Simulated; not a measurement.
# Ni (Im-3m): settings compared

One crystal, Ni, is run at these levels: LDA, PBEsol, RPBE; tasks: relaxation of cell and atoms.

Everything below comes from runs of the program. Logs are shortened: lines on timing, memory, paths and dates and some standing lists are left out, and cuts for length are marked.

## (1) The crystal as given

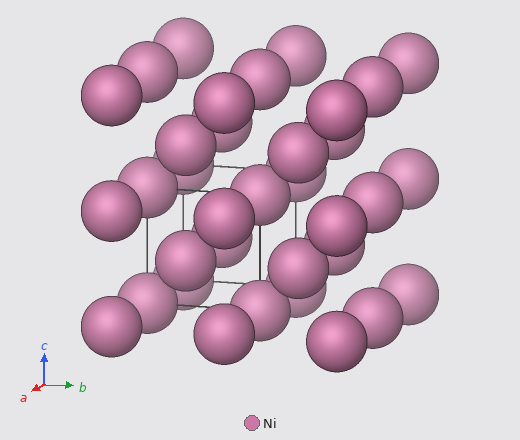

The structure, seen slightly off an axis (nickel pink).

This isn't the form of Ni at room conditions, which is fcc.

## (2) Relaxation of cell and atoms, LDA, collinear spin, ferromagnetic start

File input.yaml:

```yaml
crystal:
  lattice:
    - [-1.38371547, 1.38371547, 1.38371547]
    - [1.38371547, -1.38371547, 1.38371547]
    - [1.38371547, 1.38371547, -1.38371547]
  atoms:
    - { symbol: Ni, position: [0.0, 0.0, 0.0], spin: 1.0 }
hamiltonian:
  xc: lda
  pseudopotentials: { kind: paw }
magnetization:
  spin_polarized: true
kpoints:
  mp_grid: { grid: [13, 13, 13] }
scf:
  occupations: { method: fermi_dirac, width: 0.05 }
output:
  forces: true
  stress: true
  eigenvalues: true
relax:
  f_tol: 0.01
  max_steps: 40
  cell: { stress_tol: 0.05 }
```

Potentials or basis: built-in PAW.

Launch:

```sh
$ dft run input.yaml --threads 2 --pin off --max-ram 5632MiB --backend cpu --events-out ev --progress --plain --runs-dir out
```

Log:

```text
Warning: RAYON_NUM_THREADS=2 ignored (pool sized by the plan → 2); use --threads N
Engine: dft, x86_64-unknown-linux-gnu
Pseudopotentials: kind: paw
Pseudopotential: Ni, paw, valence charge 18, recommended cutoff 420 eV (normal), Ni.paw
Functional definition: SPW92
  exchange = slater_x
  correlation = pw_c
Crystal: 1 atoms, lattice volume = 10.597 Å³
Basis set: ecut = 420 eV, 201 PW (Γ)
Bands: 14, of which v1, the nominal top of the filled ones, is band 9 counted from 1 (8 counted from 0)
Symmetry: 48 space group operations
Space group: Im-3m (ITA 229), of the structure as read, at distance tolerance 2.2e-5 Å
Magnetic group: BNS 229.140 (UNI 1642), of the structure as read, at distance tolerance 2.2e-5 Å
k-points: 84 of 2197
Non-local potential: Ni, projectors of the file, l = 0: 3, l = 1: 2, l = 2: 3, l = 3: 1
PAW form: soft (Blöchl's): semilocal exchange-correlation on the pseudo side does not see the compensation charge
PAW frozen core: Ni, regenerated for the run's functional, and the local potential with it (the file was generated under x = pbe(κ = 0.804, μ = 0.2195149727645171), c = pbe(β = 0.06672455060314922))
PAW one-centre angular grid: Ni, 590 points (default); XC on 64 Gauss nodes
Initial density: superposition of atomic densities (chi_scale 0.1, normalization cell)
Starting moments: Σ|m| = 1 μB on 1 of 1 site
Initial wavefunctions: pseudopotential atomic-orbital guess
Functional: x = slater, c = lda
SCF iter   1: F=—  HF=-5772.456594 eV  |F-HF|=—  |Δ(HF+E_count)|=         —  Δρ=6.39e-2 (↑6.20e-2 ↓6.39e-2)  dr2=9.71e-1  dr2_m=5.40e-3  M=0.844 μB ∫|m|=0.886 μB  β_m=0.30  ethr=3.10e-3  ⟨swp⟩=5.7  Hψ=12198  notcnv=0
Mixer restart at iter 1: flushing history
preconditioner: auto → none  [metal: Δε(μ)=0.003 eV  Ē_g=16.306 eV  σ=0.050 eV  W_gap=0.01  n_scr=0 (ndim 8)  ℏωp=36.1 eV  f_vac=0.000  D(μ)=2.83/eV (n_scr^D=54)]
SCF iter   2: F=—  HF=-5772.238444 eV  |F-HF|=—  |Δ(HF+E_count)|=   2.18e-1  Δρ=5.09e-2 (↑3.34e-2 ↓5.09e-2)  dr2=3.48e-1  dr2_m=1.65e-2  M=0.762 μB ∫|m|=0.815 μB  β_m=0.24  ethr=3.10e-3  ⟨swp⟩=2.9  Hψ=5350  notcnv=0  defer=65
SCF iter   3: F=—  HF=-5772.429299 eV  |F-HF|=—  |Δ(HF+E_count)|=   1.91e-1  Δρ=2.22e-2 (↑9.37e-3 ↓2.22e-2)  dr2=2.62e-2  dr2_m=1.29e-2  M=0.762 μB ∫|m|=0.813 μB  β_m=0.52  ethr=1.93e-3  ⟨swp⟩=2.6  Hψ=4038  notcnv=0  defer=64
SCF iter   4: F=—  HF=-5773.108496 eV  |F-HF|=—  |Δ(HF+E_count)|=         —  Δρ=4.07e-2 (↑9.70e-3 ↓4.07e-2)  dr2=7.04e-2  dr2_m=5.63e-2  M=0.619 μB ∫|m|=0.662 μB  β_m=0.62  ethr=1.46e-4  ⟨swp⟩=3.0  Hψ=4690  notcnv=0  defer=70
Mixer restart at iter 4: flushing history
SCF iter   5: F=—  HF=-5773.266892 eV  |F-HF|=—  |Δ(HF+E_count)|=   1.58e-1  Δρ=3.36e-2 (↑3.36e-2 ↓8.53e-3)  dr2=8.58e-2  dr2_m=1.87e-2  M=0.595 μB ∫|m|=0.637 μB  β_m=0.56  ethr=1.46e-4  ⟨swp⟩=2.9  Hψ=5972  notcnv=0  defer=79
SCF iter   6: F=—  HF=-5773.253609 eV  |F-HF|=—  |Δ(HF+E_count)|=   1.33e-2  Δρ=3.34e-2 (↑1.19e-2 ↓3.34e-2)  dr2=1.18e-1  dr2_m=1.30e-2  M=0.580 μB ∫|m|=0.619 μB  β_m=0.26  ethr=1.46e-4  ⟨swp⟩=2.8  Hψ=5494  notcnv=0  defer=81
SCF iter   7: F=—  HF=-5773.253701 eV  |F-HF|=—  |Δ(HF+E_count)|=   9.27e-5  Δρ=7.66e-3 (↑5.03e-3 ↓7.66e-3)  dr2=7.37e-4  dr2_m=3.85e-3  M=0.571 μB ∫|m|=0.610 μB  β_m=0.49  ethr=1.46e-4  ⟨swp⟩=3.0  Hψ=5109  notcnv=0  defer=82
SCF iter   8: F=—  HF=-5773.259303 eV  |F-HF|=—  |Δ(HF+E_count)|=   5.60e-3  Δρ=1.32e-3 (↑1.10e-3 ↓1.32e-3)  dr2=6.39e-6  dr2_m=1.41e-4  M=0.552 μB ∫|m|=0.590 μB  β_m=0.75  ethr=4.09e-6  ⟨swp⟩=2.0  Hψ=3928  notcnv=0  defer=85
SCF iter   9: F=—  HF=-5773.259222 eV  |F-HF|=—  |Δ(HF+E_count)|=   8.14e-5  Δρ=1.06e-3 (↑1.06e-3 ↓8.31e-4)  dr2=2.12e-4  dr2_m=2.54e-6  M=0.549 μB ∫|m|=0.586 μB  β_m=0.75  ethr=3.55e-8  ⟨swp⟩=2.1  Hψ=3963  notcnv=0  defer=85
SCF iter  10: F=—  HF=-5773.259309 eV  |F-HF|=—  |Δ(HF+E_count)|=   8.68e-5  Δρ=1.47e-4 (↑3.86e-5 ↓1.47e-4)  dr2=1.67e-6  dr2_m=4.58e-7  M=0.550 μB ∫|m|=0.587 μB  β_m=0.77  ethr=3.55e-8  ⟨swp⟩=2.0  Hψ=3945  notcnv=0  defer=85
SCF iter  11: F=—  HF=-5773.259310 eV  |F-HF|=—  |Δ(HF+E_count)|=   1.61e-6  Δρ=4.32e-5 (↑4.32e-5 ↓7.59e-6)  dr2=1.07e-7  dr2_m=4.89e-8  M=0.551 μB ∫|m|=0.587 μB  β_m=0.89  ethr=9.30e-9  ⟨swp⟩=2.1  Hψ=3239  notcnv=0  defer=85
SCF iter  12: F=—  HF=-5773.259311 eV  |F-HF|=—  |Δ(HF+E_count)|=   3.64e-8  Δρ=9.77e-6 (↑1.83e-6 ↓9.77e-6)  dr2=8.11e-9  dr2_m=1.71e-9  M=0.551 μB ∫|m|=0.587 μB  β_m=0.93  ethr=5.97e-10  ⟨swp⟩=2.2  Hψ=3351  notcnv=0  defer=85
SCF iter  13: F=-5773.259311 eV  HF=-5773.259311 eV  |F-HF|=1.66e-10  |Δ(HF+E_count)|=   2.01e-9  Δρ=1.17e-6 (↑1.17e-6 ↓6.15e-7)  dr2=2.07e-10  dr2_m=8.03e-12  M=0.551 μB ∫|m|=0.587 μB  ethr=4.50e-11  ⟨swp⟩=3.8  Hψ=8192  notcnv=0
SCF 1 converged in 13 iterations: F = -5773.259311 eV  dr2 = 2.07e-10
[... 88 lines left out ...]
SCF iter   3: F=—  HF=-5773.277017 eV  |F-HF|=—  |Δ(HF+E_count)|=   3.60e-6  Δρ=6.15e-5 (↑2.67e-5 ↓6.15e-5)  dr2=2.40e-7  dr2_m=3.77e-8  M=0.245 μB ∫|m|=0.264 μB  β_m=0.43  ethr=3.65e-8  ⟨swp⟩=2.1  Hψ=3273  notcnv=0
SCF iter   4: F=—  HF=-5773.277018 eV  |F-HF|=—  |Δ(HF+E_count)|=   7.62e-7  Δρ=3.64e-5 (↑3.64e-5 ↓1.61e-5)  dr2=4.82e-8  dr2_m=5.82e-8  M=0.245 μB ∫|m|=0.264 μB  β_m=0.71  ethr=1.33e-9  ⟨swp⟩=1.0  Hψ=2414  notcnv=0
SCF iter   5: F=—  HF=-5773.277018 eV  |F-HF|=—  |Δ(HF+E_count)|=   4.32e-7  Δρ=2.78e-5 (↑2.78e-5 ↓2.08e-5)  dr2=1.40e-7  dr2_m=1.34e-9  M=0.245 μB ∫|m|=0.264 μB  β_m=0.75  ethr=2.68e-10  ⟨swp⟩=1.5  Hψ=2657  notcnv=0
SCF iter   6: F=—  HF=-5773.277019 eV  |F-HF|=—  |Δ(HF+E_count)|=   1.45e-7  Δρ=1.26e-5 (↑1.01e-5 ↓1.26e-5)  dr2=3.13e-8  dr2_m=1.84e-10  M=0.245 μB ∫|m|=0.264 μB  β_m=0.87  ethr=2.68e-10  ⟨swp⟩=2.1  Hψ=3250  notcnv=0
SCF iter   7: F=—  HF=-5773.277019 eV  |F-HF|=—  |Δ(HF+E_count)|=   8.68e-8  Δρ=1.28e-5 (↑1.17e-5 ↓1.28e-5)  dr2=1.07e-10  dr2_m=1.38e-8  M=0.245 μB ∫|m|=0.264 μB  β_m=0.94  ethr=1.74e-10  ⟨swp⟩=2.3  Hψ=3584  notcnv=0
SCF iter   8: F=—  HF=-5773.277019 eV  |F-HF|=—  |Δ(HF+E_count)|=  6.80e-10  Δρ=1.02e-5 (↑1.02e-5 ↓6.80e-6)  dr2=7.25e-10  dr2_m=6.61e-9  M=0.245 μB ∫|m|=0.264 μB  β_m=0.97  ethr=1.00e-12  ⟨swp⟩=2.2  Hψ=3999  notcnv=0
SCF iter   9: F=—  HF=-5773.277019 eV  |F-HF|=—  |Δ(HF+E_count)|=  2.64e-10  Δρ=1.99e-6 (↑1.99e-6 ↓1.32e-6)  dr2=3.10e-11  dr2_m=2.47e-10  M=0.245 μB ∫|m|=0.264 μB  β_m=0.98  ethr=1.00e-12  ⟨swp⟩=1.7  Hψ=3245  notcnv=0
SCF iter  10: F=—  HF=-5773.277019 eV  |F-HF|=—  |Δ(HF+E_count)|=  8.19e-12  Δρ=7.36e-8 (↑7.36e-8 ↓2.93e-8)  dr2=1.20e-13  dr2_m=2.26e-13  M=0.245 μB ∫|m|=0.264 μB  β_m=0.95  ethr=1.00e-12  ⟨swp⟩=1.5  Hψ=2697  notcnv=0
SCF iter  11: F=-5773.277019 eV  HF=-5773.277019 eV  |F-HF|=9.09e-13  |Δ(HF+E_count)|=  1.82e-12  Δρ=3.49e-8 (↑2.81e-8 ↓3.49e-8)  dr2=2.29e-13  dr2_m=1.32e-15  M=0.245 μB ∫|m|=0.264 μB  ethr=1.00e-12  ⟨swp⟩=3.4  Hψ=8570  notcnv=0
SCF 6 converged in 11 iterations: F = -5773.277019 eV  dr2 = 2.29e-13
relax step   6: F+E_penalty+E_count = -5773.27701863 eV  Δ(F+E_penalty+E_count) = +3.307e-4 eV  max|allowed force component| = 0.000e0 eV/Å  Δτ_max = 0.0000 Å  P = -0.023 GPa  Ω = 10.057 Å³  stress off target by 2.26e-2 GPa  SCF on the basis re-selected at this cell (its energy is not comparable with the rows above)  (11 SCF iters)
basis re-selected at this cell: Δ(F+E_penalty+E_count) = +3.307e-4 eV, ΔP = -0.007 GPa vs the last step (what re-selecting the basis moved, of the pressure what is left beyond the Pulay correction that the steps carried, after the strain that the cell walked since its last selection, with what the two solves' SCF thresholds leave and, on support functions, any second-order correction that the steps lacked; it is no measure of the basis error at this ecutwfc). The dense FFT grid was sized anew with the basis: this SCF ran on 16×16×16 points, the steps before it on 18×18×18, so part of this shift can come from that change (see relax.cell in the input reference). This SCF's stress stands 2.26e-2 GPa from its target on what of the cell is left free (relax.cell.stress_tol is 5.00e-2 GPa) and its largest allowed force component is 0.00e0 eV/Å (relax.f_tol is 1.00e-2 eV/Å): within both
SCF converged after 11 iterations
Magnetization: 0.2449 μB (9.1225 up, 8.8775 down)
Absolute magnetization: 0.2642 μB (∫|ρ↑−ρ↓|, with the PAW one-centre terms)
Spin contamination: 0.0014 ħ² per cell (⟨S²⟩ above its minimum at these occupations)
Per-site moments (μB) at R_I (Å): [(0.25377324084837216, 0.9715367875233688)]
Free energy (F): -5773.277019 eV
Harris-Foulkes:  -5773.277019 eV  (|F-HF|=9.09e-13)
Internal energy: -5773.262510 eV  (E = F + TS)
E sigma→0 (E₀):  -5773.269764 eV
Entropy (-TS):   -0.014509 eV (-14.509 meV/atom)
Fermi energy:    19.389562 eV
--- Per-component energies (eV) ---
  E_band       = -256.877819
  E_kinetic    = 284.779508
  E_local      = -3309.987940  (includes V_loc(G=0)·N_el)
  E_nonlocal   = 638.697122
  E_hartree    = 1382.593078
  E_xc         = -85.333727
  E_vxc        = -110.481051  (∫ρ·V_xc dr)
  E_paw        = -1562.882421  (= ΣΔE_a)
  E_vpaw       = -525.072115  (= ΣTr[D̂ρ^β])
  E_aug_tail   = 0.000464  (compensation charges beyond the density's cutoff)
  E_ewald      = -3121.562714
  E_core_change = 0.434120  (= ΣΔE_core)
  E_smearing   = -0.014509  (= −TS)
  E_closure    = -0.000000  (closes the sum)
  Σ components = -5773.277019   (vs F -5773.277019, Δ=0.00e0)
--- Forces (eV/Å), atoms counted from 1 ---
  atom   1  Ni    -0.00000000     0.00000000     0.00000000
  max |Σ_I F_I| component: 8.22e-33 eV/Å
--- Stress (GPa, compression-positive) ---
       -0.022616       0.000000      -0.000000
        0.000000      -0.022616       0.000000
        0.000000      -0.000000      -0.022616
  P = ⅓ Tr σ = -0.0226 GPa (-0.226 kbar)
--- Band table (eV; the first three rows and the last of 168) ---
  k-point 0 ↑: bands = ["-83.0597", "-43.7022", "-43.7022", "-43.7022", "9.9129", "17.0916", "17.0916", "17.0916", "18.6693", "18.6693", "46.5188", "46.5188", "46.5188", "51.7658"]
  k-point 1 ↑: bands = ["-83.0566", "-43.7202", "-43.7083", "-43.7021", "10.1726", "17.0271", "17.0855", "17.2188", "18.6046", "18.6745", "44.6898", "46.0643", "46.2334", "50.6006"]
  k-point 2 ↑: bands = ["-83.0479", "-43.7698", "-43.7252", "-43.7019", "10.9265", "16.8508", "17.0438", "17.5819", "18.4766", "18.6923", "41.0111", "44.5630", "45.6397", "47.7676"]
  k-point 83 ↓: bands = ["-82.6584", "-43.6328", "-43.6300", "-43.6300", "15.0465", "15.0565", "19.6354", "19.6354", "19.7047", "28.7255", "29.8990", "29.8990", "36.0647", "36.6990"]
--- Relaxed structure (5 steps of the walk, 5 accepted, 1 SCFs on fresh bases) ---
  F+E_penalty+E_count = -5773.27701863 eV   max|allowed force component| = 0.000e0 eV/Å   (the final SCF, on the basis selected at the relaxed cell)
  cell:  # Å, volume = 10.0574 Å³
    - [-1.3597988504345244, 1.3597988504345244, 1.3597988504345244]
    - [1.3597988504345244, -1.3597988504345244, 1.3597988504345244]
    - [1.3597988504345244, 1.3597988504345244, -1.3597988504345244]
  atoms:
    - { symbol: Ni, position: [0.0, 0.0, 0.0] }
```

It took 6.6 s on 2 threads of Intel Xeon Platinum 8488C (Sapphire Rapids), shared host; peak memory 0.35 GiB.

Results:

```yaml
Free_energy: -5773.2770 eV
Relaxed_volume: 10.06 Å³/atom
Relaxed_cell: a = 2.355 Å, b = 2.355 Å, c = 2.355 Å, α = 109.47°, β = 109.47°, γ = 109.47°
Space_group_after_relaxing: Im-3m (No. 229)
Energy_gained_by_relaxing: 17.7 meV/atom
Ionic_steps: 6
Pressure_after_relaxing: 0.0 GPa
Band_gap_on_the_k_mesh: none (metal or under the smearing width)
Net_moment: 0.24 μB per cell
Absolute_moment: 0.26 μB per cell
Site_moments: Ni +0.25 μB
```

The path:
| step | energy change (eV) | largest force (eV/Å) | volume (Å³) |
| --- | --- | --- | --- |
| 1 | 0.0000 | 0.0000 | 10.60 |
| 2 | -0.0124 | 0.0000 | 10.35 |
| 3 | -0.0180 | 0.0000 | 10.07 |
| 4 | -0.0180 | 0.0000 | 10.05 |
| 5 | -0.0180 | 0.0000 | 10.06 |
| 6 | -0.0177 | 0.0000 | 10.06 |

Final structure:
```
Ni
1.0
    -1.35980    1.35980    1.35980
     1.35980   -1.35980    1.35980
     1.35980    1.35980   -1.35980
Ni
1
Direct
  0.00000 0.00000 0.00000
```

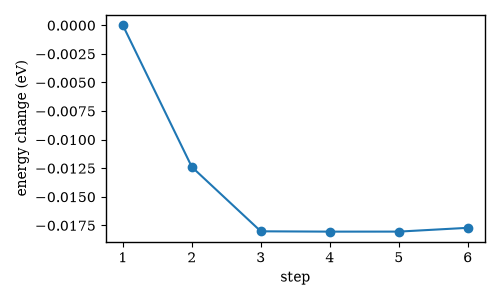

Energy along the run.

Caveat: the plane-wave basis is chosen anew once the cell has moved, so the energies of steps on either side of that aren't comparable. LDA usually gives volumes a few per cent too small.

## (3) Relaxation of cell and atoms, PBEsol, collinear spin, ferromagnetic start

Changes to input.yaml since step 2:

```diff
@@ -8,3 +8,3 @@
 hamiltonian:
-  xc: lda
+  xc: pbesol
   pseudopotentials: { kind: paw }
@@ -20,2 +20,6 @@
   eigenvalues: true
+  write_density: true
+  write_potential: true
+  elf: true
+  volumetric_format: npy
 relax:
```

Potentials or basis: built-in PAW.

Launch:

```sh
$ dft run input.yaml --threads 2 --pin off --max-ram 5632MiB --backend cpu --events-out ev --progress --plain --runs-dir out
```

It took 4 s on 2 threads of Intel Xeon Platinum 8488C (Sapphire Rapids), shared host; peak memory 0.36 GiB.

Results (log left out):

| Property | Result |
| --- | --- |
| Free energy | -5804.8728 eV |
| Relaxed volume | 10.48 Å³/atom |
| Relaxed cell | a = 2.388 Å, b = 2.388 Å, c = 2.388 Å, α = 109.47°, β = 109.47°, γ = 109.47° |
| Space group after relaxing | Im-3m (No. 229) |
| Energy gained by relaxing | 0.9 meV/atom |
| Ionic steps | 4 |
| Pressure after relaxing | 0.0 GPa |
| Band gap on the k mesh | none (metal or under the smearing width) |
| Net moment | 0.58 μB per cell |
| Absolute moment | 0.64 μB per cell |
| Site moments | Ni +0.61 μB |

The path:
```csv
step,energy change (eV),largest force (eV/Å),volume (Å³)
1,0.0000,0.0000,10.60
2,-0.0007,0.0000,10.54
3,-0.0010,0.0000,10.48
4,-0.0009,0.0000,10.48
```

Final structure:
```cif
data_structure
_symmetry_space_group_name_H-M 'P 1'
_symmetry_Int_Tables_number 1
_cell_length_a 2.3875
_cell_length_b 2.3875
_cell_length_c 2.3875
_cell_angle_alpha 109.471
_cell_angle_beta 109.471
_cell_angle_gamma 109.471
_cell_volume 10.48
loop_
_atom_site_label
_atom_site_type_symbol
_atom_site_fract_x
_atom_site_fract_y
_atom_site_fract_z
_atom_site_occupancy
Ni1 Ni 0.00000 0.00000 0.00000 1
```

Levels at points of the mesh, in eV from the Fermi level:
Spin up:
```
           k point  band 5  band 6  band 7  band 8  band 9  band 10  band 11  band 12  band 13  band 14
(0.00, 0.00, 0.00)   -9.29   -2.41   -2.41   -2.41   -0.92    -0.92    26.58    26.58    26.58    31.54
```
Spin down:
| k point | band 6 | band 7 | band 8 | band 9 | band 10 | band 11 | band 12 | band 13 |
| --- | --- | --- | --- | --- | --- | --- | --- | --- |
| (0.00, 0.00, 0.00) | -1.73 | -1.73 | -1.73 | -0.37 | -0.37 | 26.52 | 26.52 | 26.52 |

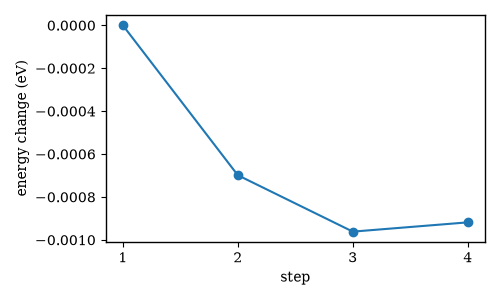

Energy along the run.

The maps below are laid out on the conventional cell.

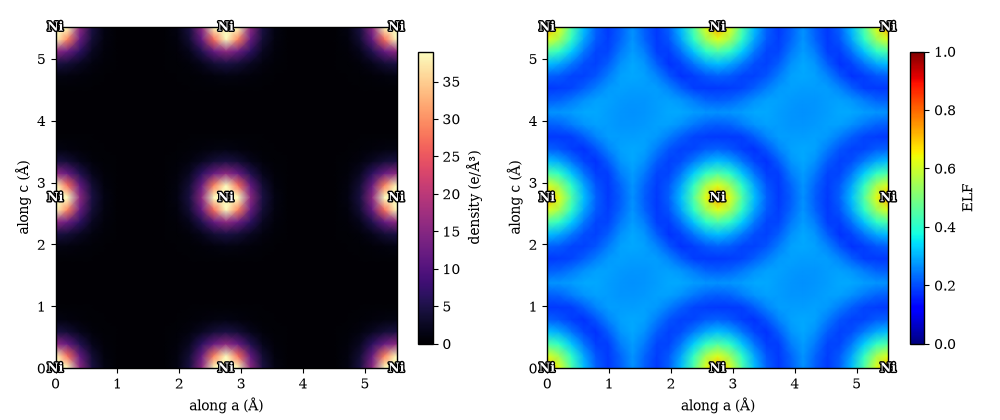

Density (left) and ELF (right) in the ac plane at y = 0.000 (fractional), which holds Ni. Only atoms in the plane are labelled; the density scale stops at 39.00 e/Å³. Both are smooth PAW fields of the valence electrons: close to the nuclei they are not physical.

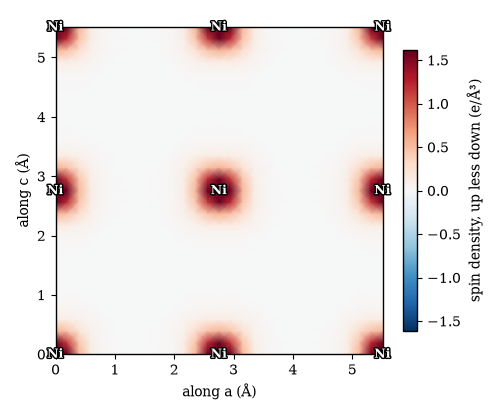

Spin density in the ac plane at y = 0.000 (fractional), which holds Ni.

Caveat: the plane-wave basis is chosen anew once the cell has moved, so the energies of steps on either side of that aren't comparable.

(Continued in part 2 of 2.)
